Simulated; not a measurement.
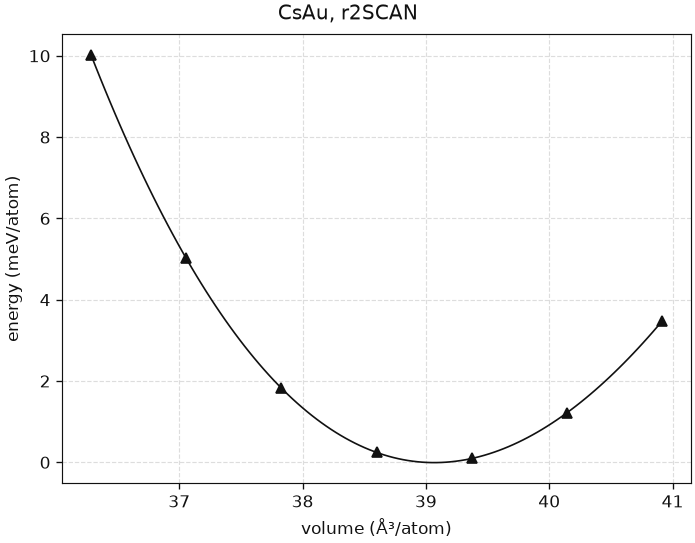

Plotted: energy against volume for CsAu, space group Pm-3m (No. 221).

Structure:
```
Au Cs
1.0
     4.25800    0.00000    0.00000
     0.00000    4.25800    0.00000
     0.00000    0.00000    4.25800
Au Cs
1 1
Direct
  0.00000 0.00000 0.00000
  0.50000 0.50000 0.50000
```

How it was computed, with an electronic-structure code: all-electron LAPW DFT, no spin polarisation; energies at scaled volumes of the given cell, shape and fractions fixed, counted from the fit's minimum, third-order Birch-Murnaghan fit. Level: r2SCAN.

k mesh 6×6×6; occupations Fermi–Dirac; smearing width 0.05 eV; potentials all electron LAPW, scalar relativistic; program settings basis error eV/atom 0.001.

From this curve and the settings, what does the calculation give for the pressure at the same points?

The pressure falls from 1.24 GPa at volume 36.284 Å³/atom to −0.57 GPa at 40.916 Å³/atom, and changes sign near 39.09 Å³/atom.

```csv
volume (Å³/atom),pressure (GPa)
36.284,1.24
37.056,0.84
37.828,0.49
38.600,0.17
39.372,-0.10
40.144,-0.35
40.916,-0.57
```

Note: spin-orbit coupling left out, heavy elements.

Timing: a run of the r2SCAN equation of state behind this (2 atoms in its input) took 41 s on one thread of Intel Xeon 6975P-C (Granite Rapids). The host was shared with other jobs. The program was a development build.
